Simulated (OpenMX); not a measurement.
**Y: 7 runs along one coordinate**

System: Y (2 atoms in the cell).
Method: Kohn-Sham DFT of a periodic cell, PBE, OpenMX 2013 PBE set, no spin polarisation (OpenMX 3.8.5).

The 7 runs differ only in the geometry, by an even scaling of the cell at fixed fractional positions. The structure derives from an entry of the Crystallography Open Database.

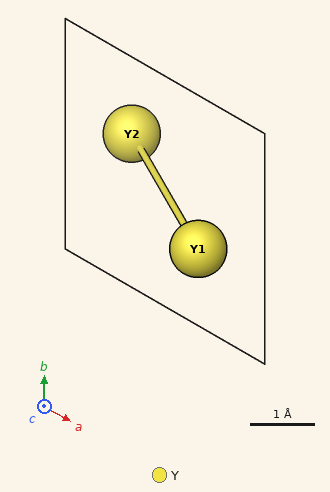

Figure 1. The structure of run 4 (ball-and-stick view of the cell of the calculation, along the c axis; atoms are numbered from 1 in the order of the input).

### Input of run 4
```
System.CurrrentDirectory             ./
System.Name                          Y
DATA.PATH                            ./DFT_DATA13
level.of.stdout                      1
level.of.fileout                     0
Species.Number                       1
<Definition.of.Atomic.Species
  Y   Y8.0-s3p3d2f1          Y_PBE13
Definition.of.Atomic.Species>

Atoms.Number                         2
Atoms.SpeciesAndCoordinates.Unit     FRAC
<Atoms.SpeciesAndCoordinates
    1  Y     0.6666666667    0.3333333333    0.7500000000   5.500  5.500
    2  Y     0.3333333333    0.6666666667    0.2500000000   5.500  5.500
Atoms.SpeciesAndCoordinates>

Atoms.UnitVectors.Unit               Ang
<Atoms.UnitVectors
     3.6474000000    0.0000000000    0.0000000000
    -1.8237000000    3.1587410578    0.0000000000
     0.0000000000    0.0000000000    5.7306000000
Atoms.UnitVectors>

scf.XcType                           GGA-PBE
scf.SpinPolarization                 off
scf.ElectronicTemperature            580.226
scf.energycutoff                     400.0
scf.maxIter                          100
scf.EigenvalueSolver                 band
scf.Kgrid                            9 9 5
scf.Mixing.Type                      rmm-diisk
scf.Init.Mixing.Weight               0.05
scf.Min.Mixing.Weight                0.001
scf.Max.Mixing.Weight                0.3
scf.Mixing.History                   25
scf.Mixing.StartPulay                8
scf.criterion                        1.0e-8
scf.stress.tensor                    on
MD.Type                              nomd
Band.dispersion                      on
Band.Nkpath                          9
<Band.kpath
    8   0.000000  0.000000  0.000000    0.500000  0.000000  0.000000  G M
    5   0.500000  0.000000  0.000000    0.333333  0.333333  0.000000  M K
   10   0.333333  0.333333  0.000000    0.000000  0.000000  0.000000  K G
    5   0.000000  0.000000  0.000000    0.000000  0.000000  0.500000  G A
    8   0.000000  0.000000  0.500000    0.500000  0.000000  0.500000  A L
    5   0.500000  0.000000  0.500000    0.333333  0.333333  0.500000  L H
   10   0.333333  0.333333  0.500000    0.000000  0.000000  0.500000  H A
    5   0.500000  0.000000  0.500000    0.500000  0.000000  0.000000  L M
    5   0.333333  0.333333  0.000000    0.333333  0.333333  0.500000  K H
Band.kpath>
```

Command:
```bash
openmx Y.dat -nt 1 > Y.std
```

Lattice vectors (Å) and fractional positions of run 4:
```
   3.647400    0.000000    0.000000
  -1.823700    3.158741    0.000000
   0.000000    0.000000    5.730600
Y   0.666667  0.333333  0.750000
Y   0.333333  0.666667  0.250000
```

Run 3 has the same physical settings and fractional positions; its lattice vectors (Å) are:
```
   3.622920    0.000000    0.000000
  -1.811460    3.137541    0.000000
   0.000000    0.000000    5.692138
```

### Results, with one run withheld

```tsv
run	volume per atom (Å³)	free energy per atom, from the lowest run given (meV)
1	31.031	14.65
2	31.691	5.94
3	32.351	?
4	33.012	0.00
5	33.672	2.28
6	34.332	7.76
7	34.992	16.15
```

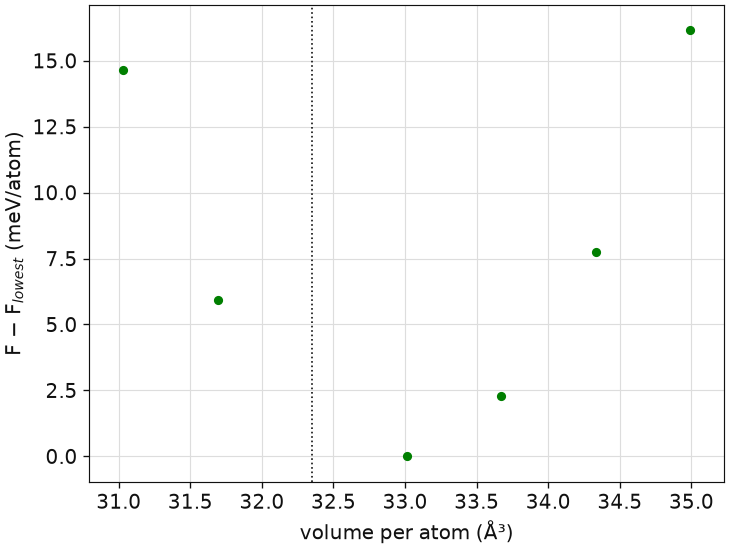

Figure 2. Free energy per atom of the runs given; the dotted line marks run 3.

Fit the runs given and predict run 3.

A cubic polynomial in V^(−2/3) (the Birch–Murnaghan form), fitted to the 6 runs given, misses them by at most 0.02 meV per atom. With x = V^(−2/3) − 0.09706 Å⁻², it reads F = 0.0741 − 710.7 x + 1.0246e+06 x² − 7.6272e+06 x³ (meV per atom). At run 3 it gives 1.14 meV per atom, and the run itself gives 1.15. The fit has its minimum at 32.893 Å³ per atom, where V d²F/dV² gives 41.8 GPa. Cell shape and fractional positions are held, so this is the stiffness under even scaling; the relaxed bulk modulus wasn't computed.

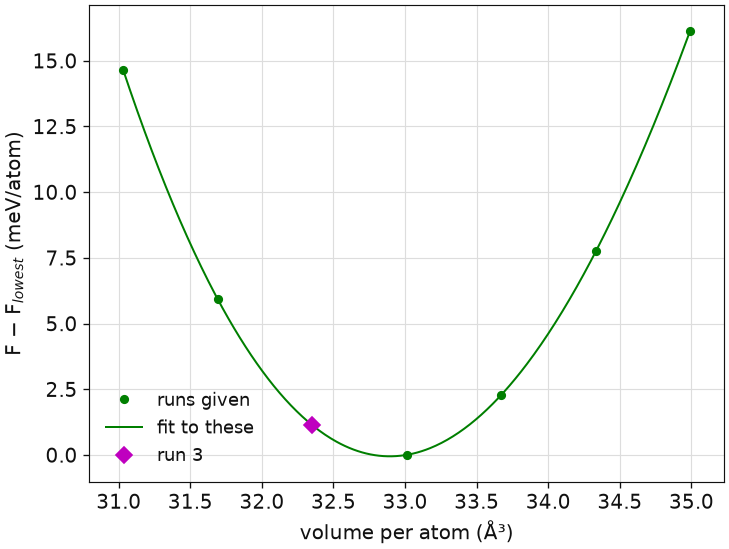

Figure 3. The fit and the withheld run.

### Some lines of the output (run 3)
```
[...]
  Cell_Volume =    436.636560910792 (Bohr^3)
        Total energy (Hartree) at MD = 1
   kloop=0
   kloop=1
   kloop=202
```

Notes: With a small basis of atomic orbitals these values can differ much from converged plane-wave results.

Wall times with 2 atoms in the input: PBE single point (6 runs), 1.9 to 2.3 min each; PBE band structure, 2.2 min. They ran on one thread of Arm Neoverse V2. Each time covers all that its run computed. The hosts were shared with other jobs, which can slow a run.
